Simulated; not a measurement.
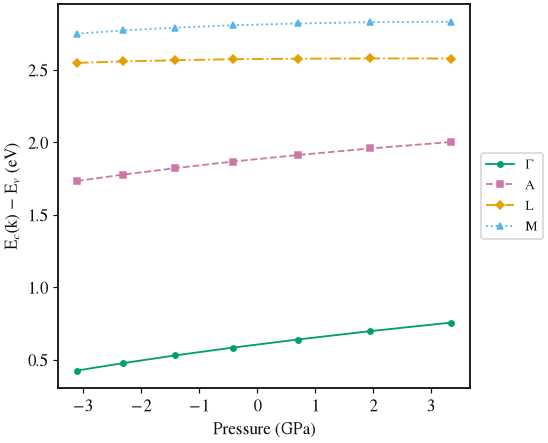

Lowest conduction level at each named k point, counted from the valence-band top at Γ.

System: ZnCdSeS, space group P3m1, 4 atoms in the cell. The cell is scaled at fixed shape and fractional positions. At 24.94 Å³/atom, a = 4.108 Å, c = 6.828 Å (hexagonal axes). Computed with an electronic-structure code: PBE, all-electron LAPW, no spin polarisation, no spin-orbit coupling, 8×8×4 k mesh.

How does each level move from −3.1 GPa to 3.3 GPa?

Γ rises by 0.33 eV, A rises by 0.27 eV, L rises by 0.03 eV and M rises by 0.08 eV.

Which of these conduction levels is lowest, and does that change?

The lowest is the one at Γ, over the whole range, so among these points the gap stays direct.

What are the pressure coefficients?

Straight lines through the points have slopes of +51 at Γ, +42 at A, +5 at L and +13 at M (meV per GPa).

The values:
```
pressure  Γ (eV)  A (eV)  L (eV)  M (eV)  volume (Å³/atom)
−3.1 GPa    0.43    1.73    2.55    2.75             26.44
−2.3 GPa    0.48    1.78    2.56    2.77             25.94
−1.4 GPa    0.53    1.82    2.57    2.79             25.44
−0.4 GPa    0.58    1.87    2.57    2.81             24.94
 0.7 GPa    0.64    1.91    2.58    2.82             24.44
 1.9 GPa    0.70    1.96    2.58    2.83             23.94
 3.3 GPa    0.76    2.00    2.58    2.83             23.44
```

Spin-orbit coupling is left out, which matters for Se. LDA, GGA and most meta-GGA functionals understate gaps. The cell comes from a database of computed structures, and whether it is the stable form of this composition wasn't checked. The mesh misses K and H, where a smaller gap can lie.

Time and hardware: 7 timed runs behind this (PBE single point; inputs of 4 atoms) took 53 to 63 s of wall time each (median 61 s), on 2 threads of Arm Neoverse V1. Launch command: `dft run input.yaml --threads 2 --pin off --max-ram 6144MiB --backend cpu --events-out ev --progress --plain --runs-dir out`. The hosts were shared with other jobs. The program was a development build.
